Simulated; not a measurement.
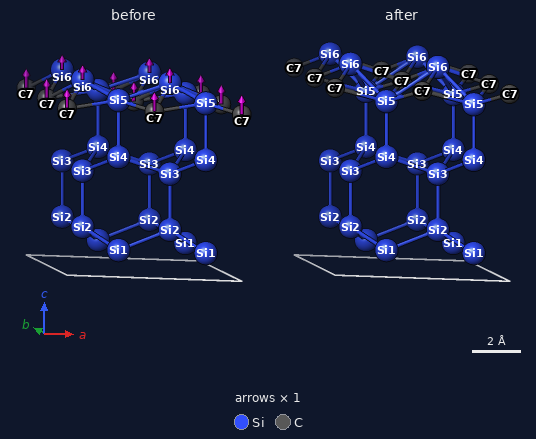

The structure of a slab of composition Si₆C (cut from the P6_3/mmc phase) before (left) and after (right) a constrained relaxation, at one scale. The purple arrows give the displacements, at their true length.

A ball-and-stick model of the 2 × 2 repeat of the cell, outlined in the plane, without the vacuum, seen slightly off an axis.

Case: C put at a hollow Si-Si site. The slab is the (0 0 1) face of Si with C on it. 3 atoms are held fixed.

Computed with DFT PBEsol, scalar-relativistic, plane waves, PAW. Set-up: plane-wave cutoff 420 eV; k-point mesh 9 × 9 × 1; occupations gaussian; smearing width 0.05 eV; collinear spin; dipole correction; atoms relaxed in a fixed cell; force threshold 0.03 eV/Å; at most 70 steps.

> Describe what moved and what it gained.

The largest move is that of C7, 0.87 Å along the normal (+c). Largest moves by element: C 0.87 Å, Si 0.68 Å. The lattice vectors keep their values. Near-neighbour distances that change, for instance: Si5–Si6 2.308 → 2.610 Å, Si6–C7 2.408 → 2.340 Å, Si5–C7 2.227 → 2.293 Å, Si4–Si5 2.393 → 2.342 Å. Bond angles that change, for instance: Si5–Si6–Si5 111.9° → 94.2°, Si5–C7–Si5 118.3° → 113.0°. The energy falls by 0.793 eV per cell of the calculation in 8 geometry steps. Largest force component left free by the constraints: 1 eV/Å at the start, 0.00086 eV/Å at the end. The program noted that the starting moments weren't kept.

Limits of the set-up: the periodic images lie only 3.8 Å apart, so the values are limited by the cell's size.

Cost: the PBEsol relaxation behind this (7 atoms in its input) took 4 min on 2 threads of Intel Xeon at 2.5 GHz (Skylake/Cascade Lake), with a peak memory of 0.63 GiB. Command: `dft run input.yaml --threads 2 --pin off --max-ram 5120MiB --backend cpu --events-out ev --progress --plain --runs-dir out`. The host was shared, and the program was a development build.
